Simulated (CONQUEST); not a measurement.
**Molecular dynamics, with input and output: GaP (part 1 of 3)**

GaP (4 atoms in the cell), computed with Kohn-Sham DFT of a periodic cell, PBE with D2, PseudoDojo NC PBE, no spin polarisation (CONQUEST 1.3).

The structure derives from an entry of the Crystallography Open Database. It belongs to a series of runs on one base structure; here: atoms moved at random by about 0.02 A.

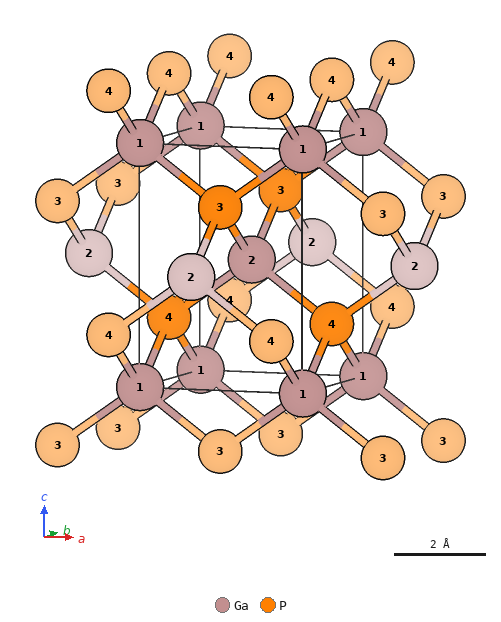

Figure 1. The input geometry (ball-and-stick view of the cell of the calculation, seen slightly off an axis; neighbours outside the cell are drawn fainter; atoms are numbered from 1 in the order of the input).

### Results in brief

| quantity | value |
| --- | --- |
| outcome | finished |
| mean temperature over the second half | 80 K |
| trajectory | 16 frames kept, 15 fs |
| space group of the start (tolerance 0.01 Å) | Imm2 (44) |
| electrons treated | 36 |
| potential energy (free energy of the electrons) (last step) | −4540.5661 eV |
| Fermi energy of the self-consistent step (last step) | −5.177 eV |
| gap on the k-point mesh (last step) | 1.52 eV |
| final volume (last step) | 80.96 Å³ |
| hardware | 1 thread of Intel Xeon @ 2.90GHz (Ice Lake), 64 GiB of memory available, shared host |

### Remarks

So short a trajectory is not equilibrated.

### Input file
```
IO.Title GaP
IO.Coordinates coords.dat
IO.FractionalAtomicCoords T
IO.Iprint 2
IO.Iprint_init 1
General.NumberOfSpecies 2
General.PseudopotentialType hamann
General.DFT_D2 T
AtomMove.TypeOfRun md
Grid.GridCutoff 120
DM.SolutionMethod diagon
Diag.MPMesh T
Diag.GammaCentred T
Diag.MPMeshX 4
Diag.MPMeshY 4
Diag.MPMeshZ 3
Diag.kT 0.00183747
minE.SCTolerance 1e-5
Diag.SmearingType 1
Diag.MPOrder 1
SC.MaxIters 100
IO.AtomChargeOutput T
AtomMove.NumSteps 15
AtomMove.WriteExtXYZ T
AtomMove.OutputFreq 1
AtomMove.WriteXSF F
AtomMove.IonTemperature 100
AtomMove.Timestep 1
MD.Ensemble nvt
General.RNGSeed 622
MD.Thermostat svr
MD.tauT 50
%block ChemicalSpeciesLabel
1 69.720 Ga
2 30.970 P
%endblock
```

Run as:
```bash
Conquest
```

### Log
```
Simulation cell dimensions:     7.2832 a0 x     7.2832 a0 x    10.3000 a0

      Atomic coordinates (a0)
         Atom         X         Y         Z  Species
            1    0.0297    0.0199    0.0068        1
            2    3.6713    3.6615    5.1568        1
            3    3.6318    7.2577    7.7296        2
            4    7.2734    3.6161    2.5796        2

         Monkhorst-Pack mesh:   4 x   4 x   3 gamma-centred
        This calculation includes non-local pseudopotentials,
         with a maximum core radius of      8.05697590

    Job title: GaP
    Job to be run: NVT MD run for    15 steps
      Initial ion temperature:   100.000K

    Ground state search:
      Support functions represented with PAO basis
      1:1 PAO to SF mapping
      Non-spin-polarised electrons
      Solving for the K matrix using diagonalisation
      Using order  1 Methfessel-Paxton smearing

    Integration grid size:     36 x   36 x   60

    Integration grid spacing:  0.202 a0 x 0.202 a0 x 0.172 a0

    Number of species:  2
    --------------------------------------------------------
    |   #  mass (au)  Charge (e)  SF Rad (a0)  NSF  Label  |
    --------------------------------------------------------
    |   1     69.720      13.000        8.295   18  Ga     |
    |   2     30.970       5.000        7.081   13  P      |
    --------------------------------------------------------
          SCF tolerance:                 0.00001000
          SCF iterations:               100

    The functional used will be GGA PBE96

           radial cut-off to be used is taken to be max PAO cut-off radius for this species:    8.056976

           greatest ang. mom. for making density from PAOs:  2

           radial cut-off to be used is taken to be max PAO cut-off radius for this species:    6.725484

           greatest ang. mom. for making density from PAOs:  2
    Minimum blocs/proc is     1215. Maximum blocs/proc is     1215
    set_atom_dens: In set_atomic_density, electrons :      36.000000000000
 matrix_size & matrix_size_padH =           62          62

    Screened ion int: energy:    -132.378770944263 Ha

    md_run: starting MD run with     15 steps
    init_md: MD ensemble is nvt
    init_vel: initial kinetic energy is     100.000 K
    init_thermo: starting
    init_thermo: Thermostat type: svr
    init_thermo: Extended system: F
    init_thermo:Target temperature        T_ext =     100.00
    init_thermo:Coupling time period      tau_T =      50.00
    init_baro:Barostat type:   none
    init_baro:Extended system: F
      PulayMixSC: Starting Pulay mixing, A_up =  0.500 A_dn =  0.500
      PulayMixSC: Spin non-polarised calculation.
          Harris-Foulkes Energy            :      -166.888127556580571 Ha
          Free Energy (E-TS)               :      -166.888125170592701 Ha
      PulayMixSC: Pulay iteration     1 residual:              0.30928E-02
          Harris-Foulkes Energy            :      -166.863625876614549 Ha
          Free Energy (E-TS)               :      -166.863623605847607 Ha
      PulayMixSC: Pulay iteration     2 residual:              0.11083E-02
          Harris-Foulkes Energy            :      -166.863133852413910 Ha
          Free Energy (E-TS)               :      -166.863131564246572 Ha
      PulayMixSC: Pulay iteration     3 residual:              0.45463E-03
          Harris-Foulkes Energy            :      -166.863097684834486 Ha
          Free Energy (E-TS)               :      -166.863095388631478 Ha
      PulayMixSC: Pulay iteration     4 residual:              0.47407E-04
          Harris-Foulkes Energy            :      -166.863097278086656 Ha
          Free Energy (E-TS)               :      -166.863094985509179 Ha
      PulayMixSC: Pulay iteration     5 residual:              0.53293E-05
      PulayMixSC: Reached SCF tolerance of  0.53293E-05 after      5 iterations
      | Number of electrons      =        36.000052
      | GS Energy with kT -> 0   =      -166.863095749701671 Ha
      | Free Energy as E-TS      =      -166.863094985509179 Ha
      |* Harris-Foulkes energy   =      -166.863097278086656 Ha
      |* DFT total energy        =      -166.863097280689118 Ha

      force: Maximum force :        0.00508083(Ha/a0) on atom         4 in y direction
      force: Force Residual:        0.00662741 Ha/a0
      force: Total stress:          0.30221708     0.20612602     1.21825311 GPa
      force: Average pressure:     -0.57553207 GPa

      get_E_and_F: Change in energy during last step of electronic optimisation:  0.40675E-06

    MD step:      0 KE:         0.00190006 Ha IntEnergy:        -166.86309728 Ha TotalEnergy:        -166.86119722 Ha
    Ionic temperature       :    100.00000000 K
    write_md_data: starting

    md_run: iteration     1
    integrate_pt: first call
    update_pos_and_box: starting

    Screened ion int: energy:    -132.378879236926 Ha

      PulayMixSC: Starting Pulay mixing, A_up =  0.500 A_dn =  0.500
      PulayMixSC: Spin non-polarised calculation.
          Harris-Foulkes Energy            :      -166.863132407276595 Ha
          Free Energy (E-TS)               :      -166.863130086899503 Ha
      PulayMixSC: Pulay iteration     1 residual:              0.14924E-04
          Harris-Foulkes Energy            :      -166.863131027615367 Ha
          Free Energy (E-TS)               :      -166.863128704099381 Ha
      PulayMixSC: Pulay iteration     2 residual:              0.69638E-05
      PulayMixSC: Reached SCF tolerance of  0.69638E-05 after      2 iterations
      | Number of electrons      =        36.000025
      | GS Energy with kT -> 0   =      -166.863129478604691 Ha
      | Free Energy as E-TS      =      -166.863128704099381 Ha
      |* Harris-Foulkes energy   =      -166.863131027615367 Ha
      |* DFT total energy        =      -166.863130002892746 Ha

      force: Maximum force :        0.00579206(Ha/a0) on atom         4 in y direction
      force: Force Residual:        0.00652118 Ha/a0
      force: Total stress:          0.24478896     0.16629388     1.17692597 GPa
      force: Average pressure:     -0.52933627 GPa

      get_E_and_F: Change in energy during last step of electronic optimisation:  0.13797E-05
    integrate_pt: second call

    MD step:      1 KE:         0.00192776 Ha IntEnergy:        -166.86313103 Ha TotalEnergy:        -166.86120327 Ha
    Ionic temperature       :    101.45789358 K
    Maximum force:               0.00579206 Ha/a0
    Force Residual:              0.00652118 Ha/a0
    Energy change:              -0.00003375 Ha
    Conserved quantity H'   :   -166.86120327 Ha
    Components of conserved quantity
    Kinetic energy          :      0.00192776 Ha
    Potential energy        :   -166.86313103 Ha
    SVR energy              :     -0.00033231 Ha

      Simulation cell dimensions:     7.2832 a0 x     7.2832 a0 x    10.3000 a0

      Atomic coordinates (a0)
         Atom         X         Y         Z  Species
            1    0.0306    0.0177    0.0081        1
            2    3.6701    3.6617    5.1554        1
            3    3.6313    7.2655    7.7267        2
            4    7.2746    3.6130    2.5828        2
    get_T_and_KE: KE:     0.002260 Ha
    get_T_and_KE: T:    118.947147 K
    get_P_and_stress:  P:    -0.448201 GPa
    get_P_and_stress: PV:     0.000000 Ha
    write_md_data: starting

    md_run: iteration     2
    integrate_pt: first call
    update_pos_and_box: starting

    Screened ion int: energy:    -132.378978319305 Ha

      PulayMixSC: Starting Pulay mixing, A_up =  0.500 A_dn =  0.500
      PulayMixSC: Spin non-polarised calculation.
          Harris-Foulkes Energy            :      -166.863162157146377 Ha
          Free Energy (E-TS)               :      -166.863159788273805 Ha
      PulayMixSC: Pulay iteration     1 residual:              0.26206E-04
          Harris-Foulkes Energy            :      -166.863157097320283 Ha
          Free Energy (E-TS)               :      -166.863154728524535 Ha
      PulayMixSC: Pulay iteration     2 residual:              0.14057E-04
          Harris-Foulkes Energy            :      -166.863155611443858 Ha
          Free Energy (E-TS)               :      -166.863153240953039 Ha
      PulayMixSC: Pulay iteration     3 residual:              0.18348E-05
      PulayMixSC: Reached SCF tolerance of  0.18348E-05 after      3 iterations
      | Number of electrons      =        36.000033
      | GS Energy with kT -> 0   =      -166.863154031116665 Ha
      | Free Energy as E-TS      =      -166.863153240953039 Ha
      |* Harris-Foulkes energy   =      -166.863155611443858 Ha
      |* DFT total energy        =      -166.863155602151750 Ha

      force: Maximum force :        0.00575351(Ha/a0) on atom         4 in y direction
      force: Force Residual:        0.00614284 Ha/a0
      force: Total stress:          0.23330857     0.16639502     1.18120608 GPa
      force: Average pressure:     -0.52696989 GPa

      get_E_and_F: Change in energy during last step of electronic optimisation:  0.14859E-05
    integrate_pt: second call

    MD step:      2 KE:         0.00227883 Ha IntEnergy:        -166.86315561 Ha TotalEnergy:        -166.86087678 Ha
    Ionic temperature       :    119.93461379 K
    Maximum force:               0.00575351 Ha/a0
    Force Residual:              0.00614284 Ha/a0
    Energy change:              -0.00002458 Ha
    Conserved quantity H'   :   -166.86120909 Ha
    Components of conserved quantity
    Kinetic energy          :      0.00227883 Ha
    Potential energy        :   -166.86315561 Ha
    SVR energy              :     -0.00006918 Ha

      Simulation cell dimensions:     7.2832 a0 x     7.2832 a0 x    10.3000 a0

      Atomic coordinates (a0)
         Atom         X         Y         Z  Species
            1    0.0316    0.0152    0.0095        1
            2    3.6687    3.6617    5.1539        1
            3    3.6309    7.2741    7.7237        2
            4    7.2760    3.6098    2.5862        2
    get_T_and_KE: KE:     0.002016 Ha
    get_T_and_KE: T:    106.086345 K
    get_P_and_stress:  P:    -0.454607 GPa
    get_P_and_stress: PV:     0.000000 Ha
    write_md_data: starting

    md_run: iteration     3
    integrate_pt: first call
    update_pos_and_box: starting

    Screened ion int: energy:    -132.379052033530 Ha

      PulayMixSC: Starting Pulay mixing, A_up =  0.500 A_dn =  0.500
      PulayMixSC: Spin non-polarised calculation.
          Harris-Foulkes Energy            :      -166.863170524323436 Ha
          Free Energy (E-TS)               :      -166.863168096556819 Ha
      PulayMixSC: Pulay iteration     1 residual:              0.14559E-04
          Harris-Foulkes Energy            :      -166.863169445968794 Ha
          Free Energy (E-TS)               :      -166.863167010187937 Ha
      PulayMixSC: Pulay iteration     2 residual:              0.65640E-05
      PulayMixSC: Reached SCF tolerance of  0.65640E-05 after      2 iterations
      | Number of electrons      =        36.000024
      | GS Energy with kT -> 0   =      -166.863167822114889 Ha
      | Free Energy as E-TS      =      -166.863167010187937 Ha
      |* Harris-Foulkes energy   =      -166.863169445968794 Ha
      |* DFT total energy        =      -166.863168567575428 Ha

      force: Maximum force :        0.00615645(Ha/a0) on atom         4 in y direction
      force: Force Residual:        0.00619390 Ha/a0
      force: Total stress:          0.23035052     0.18031507     1.18593761 GPa
      force: Average pressure:     -0.53220107 GPa

      get_E_and_F: Change in energy during last step of electronic optimisation:  0.10784E-05
    integrate_pt: second call

    MD step:      3 KE:         0.00202345 Ha IntEnergy:        -166.86316945 Ha TotalEnergy:        -166.86114599 Ha
    Ionic temperature       :    106.49427117 K
    Maximum force:               0.00615645 Ha/a0
    Force Residual:              0.00619390 Ha/a0
    Energy change:              -0.00001383 Ha
    Conserved quantity H'   :   -166.86121517 Ha
    Components of conserved quantity
    Kinetic energy          :      0.00202345 Ha
    Potential energy        :   -166.86316945 Ha
    SVR energy              :      0.00029809 Ha

      Simulation cell dimensions:     7.2832 a0 x     7.2832 a0 x    10.3000 a0

      Atomic coordinates (a0)
         Atom         X         Y         Z  Species
            1    0.0324    0.0128    0.0107        1
            2    3.6673    3.6618    5.1524        1
            3    3.6306    7.2823    7.7208        2
            4    7.2775    3.6070    2.5894        2
    get_T_and_KE: KE:     0.001656 Ha
    get_T_and_KE: T:     87.164539 K
    get_P_and_stress:  P:    -0.472745 GPa
    get_P_and_stress: PV:     0.000000 Ha
    write_md_data: starting

    md_run: iteration     4
    integrate_pt: first call
    update_pos_and_box: starting

    Screened ion int: energy:    -132.379102900380 Ha

      PulayMixSC: Starting Pulay mixing, A_up =  0.500 A_dn =  0.500
      PulayMixSC: Spin non-polarised calculation.
          Harris-Foulkes Energy            :      -166.863177235103706 Ha
          Free Energy (E-TS)               :      -166.863174725811547 Ha
      PulayMixSC: Pulay iteration     1 residual:              0.22973E-04
          Harris-Foulkes Energy            :      -166.863173917416503 Ha
          Free Energy (E-TS)               :      -166.863171399769271 Ha
      PulayMixSC: Pulay iteration     2 residual:              0.12325E-04
          Harris-Foulkes Energy            :      -166.863172914537500 Ha
          Free Energy (E-TS)               :      -166.863170393977725 Ha
      PulayMixSC: Pulay iteration     3 residual:              0.15866E-05
      PulayMixSC: Reached SCF tolerance of  0.15866E-05 after      3 iterations
      | Number of electrons      =        36.000033
      | GS Energy with kT -> 0   =      -166.863171234164298 Ha
      | Free Energy as E-TS      =      -166.863170393977725 Ha
      |* Harris-Foulkes energy   =      -166.863172914537500 Ha
      |* DFT total energy        =      -166.863172907780438 Ha

      force: Maximum force :        0.00602407(Ha/a0) on atom         4 in y direction
      force: Force Residual:        0.00586629 Ha/a0
      force: Total stress:          0.21939276     0.18459305     1.18451075 GPa
      force: Average pressure:     -0.52949885 GPa

      get_E_and_F: Change in energy during last step of electronic optimisation:  0.10029E-05
    integrate_pt: second call

    MD step:      4 KE:         0.00165494 Ha IntEnergy:        -166.86317291 Ha TotalEnergy:        -166.86151798 Ha
    Ionic temperature       :     87.09931172 K
    Maximum force:               0.00602407 Ha/a0
    Force Residual:              0.00586629 Ha/a0
    Energy change:              -0.00000347 Ha
    Conserved quantity H'   :   -166.86121988 Ha
    Components of conserved quantity
    Kinetic energy          :      0.00165494 Ha
    Potential energy        :   -166.86317291 Ha
    SVR energy              :      0.00005878 Ha

      Simulation cell dimensions:     7.2832 a0 x     7.2832 a0 x    10.3000 a0

      Atomic coordinates (a0)
         Atom         X         Y         Z  Species
            1    0.0331    0.0105    0.0119        1
            2    3.6661    3.6618    5.1512        1
            3    3.6305    0.0066    7.7184        2
            4    7.2789    3.6046    2.5922        2
    get_T_and_KE: KE:     0.001894 Ha
    get_T_and_KE: T:     99.694550 K
    get_P_and_stress:  P:    -0.461496 GPa
    get_P_and_stress: PV:     0.000000 Ha
    write_md_data: starting

    md_run: iteration     5
    integrate_pt: first call
    update_pos_and_box: starting

    Screened ion int: energy:    -132.379139773207 Ha

      PulayMixSC: Starting Pulay mixing, A_up =  0.500 A_dn =  0.500
      PulayMixSC: Spin non-polarised calculation.
          Harris-Foulkes Energy            :      -166.863168954800273 Ha
          Free Energy (E-TS)               :      -166.863166330084084 Ha
      PulayMixSC: Pulay iteration     1 residual:              0.13908E-04
          Harris-Foulkes Energy            :      -166.863167484420757 Ha
          Free Energy (E-TS)               :      -166.863164850527454 Ha
      PulayMixSC: Pulay iteration     2 residual:              0.62255E-05
      PulayMixSC: Reached SCF tolerance of  0.62255E-05 after      2 iterations
      | Number of electrons      =        36.000025
      | GS Energy with kT -> 0   =      -166.863165728491879 Ha
      | Free Energy as E-TS      =      -166.863164850527454 Ha
      |* Harris-Foulkes energy   =      -166.863167484420757 Ha
      |* DFT total energy        =      -166.863166706449789 Ha

      force: Maximum force :        0.00637536(Ha/a0) on atom         4 in y direction
      force: Force Residual:        0.00612093 Ha/a0
      force: Total stress:          0.22150706     0.18908374     1.18468376 GPa
      force: Average pressure:     -0.53175819 GPa

      get_E_and_F: Change in energy during last step of electronic optimisation:  0.14704E-05
    integrate_pt: second call

    MD step:      5 KE:         0.00188420 Ha IntEnergy:        -166.86316748 Ha TotalEnergy:        -166.86128328 Ha
    Ionic temperature       :     99.16554683 K
    Maximum force:               0.00637536 Ha/a0
    Force Residual:              0.00612093 Ha/a0
    Energy change:               0.00000543 Ha
    Conserved quantity H'   :   -166.86122450 Ha
    Components of conserved quantity
    Kinetic energy          :      0.00188420 Ha
    Potential energy        :   -166.86316748 Ha
    SVR energy              :      0.00025113 Ha
```
